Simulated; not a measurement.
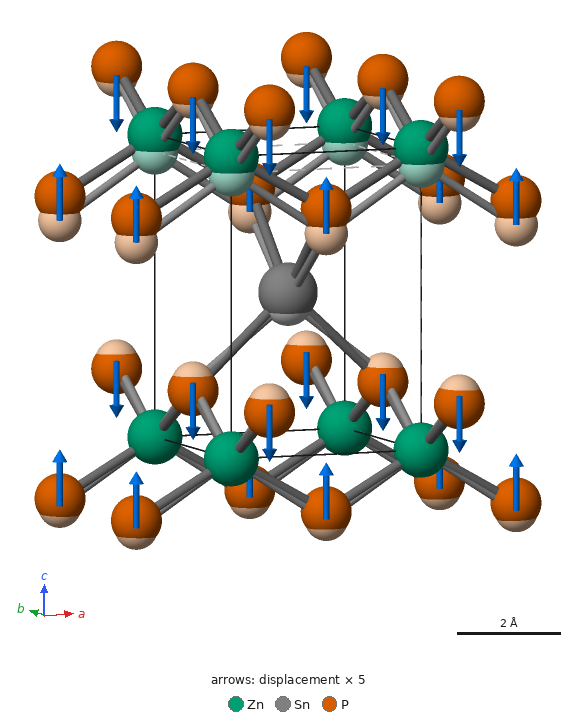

A symmetric starting cell of ZnSnP2, drawn pale, and a changed version of it, drawn solid. The blue arrows show how the atoms are displaced (without the part that the change of the cell carries along), magnified 5 times. Besides, the cell is strained by +5.9 % along c and −0.1 % across it (volume +5.6 %). A ball-and-stick model of the cell of the calculation, seen slightly off an axis.

Method: DFT PBEsol, scalar-relativistic, plane waves, PAW. (plane-wave cutoff 420 eV; k-point mesh 10 × 10 × 6; occupations gaussian; smearing width 0.05 eV; no spin polarisation)

How are the atoms displaced, and what does the calculation give?

Answer. The P atoms are displaced by 0.22 Å relative to the cell. No relaxation follows. The starting cell wasn't computed here and needn't be at equilibrium, so the pressure needn't be due to the change alone. Some distances before and after: P–Sn 2.523 → 2.724 Å, P–Zn 2.374 → 2.295 Å. The space group stays P-4m2 (No. 115). The pressure is −3.8 GPa (not all of it need come from the change, since the unchanged cell can be under pressure at this level too). The principal stresses (compression positive) are −9.1 GPa along c and −1.1 GPa across it. The largest forces, 2.2 eV/Å, act on 2 P atoms of the calculation's cell. The forces point straight back along the displacements (cosine −1.00).

Run time: the PBEsol single point behind this (4 atoms in its input) took 42 s of wall time on one thread (processor not recorded). The command was `dft run input.yaml --threads 1 --pin off --max-ram 1331MiB --backend cpu --events-out ev --progress --plain --runs-dir out`. The program was a development build.
